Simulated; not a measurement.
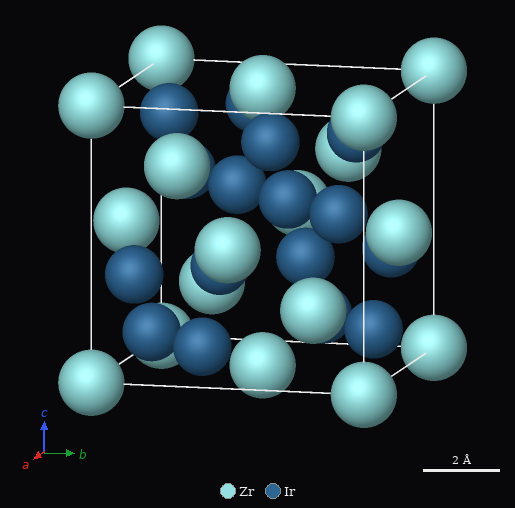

A spheres-only rendering, viewed slightly off an axis. The edges of the conventional unit cell are marked.

Cell dimensions are a = 7.423 Å, b = 7.423 Å, c = 7.423 Å, α = 90.00°, β = 90.00°, γ = 90.00°.

The composition is ZrIr₂.

**Which Bravais lattice does it have?**

Face-centred cubic.

**Which space group does it belong to?**

Fd-3m (No. 227), with Zr on 8a and Ir on 16d.

**Structure type?**

Cubic Laves phase (C15, MgCu₂ type).

The model was built from a structure as deposited in the Crystallography Open Database. The geometry was optimised with DFT PBE, scalar-relativistic, plane waves, PAW.

Timing: the PBE cell relaxation behind this (6 atoms in its input) took 36 s of wall time on one thread of Arm Neoverse V1, with a peak memory of 0.5 GiB. The host was shared with other jobs. The program was a development build.
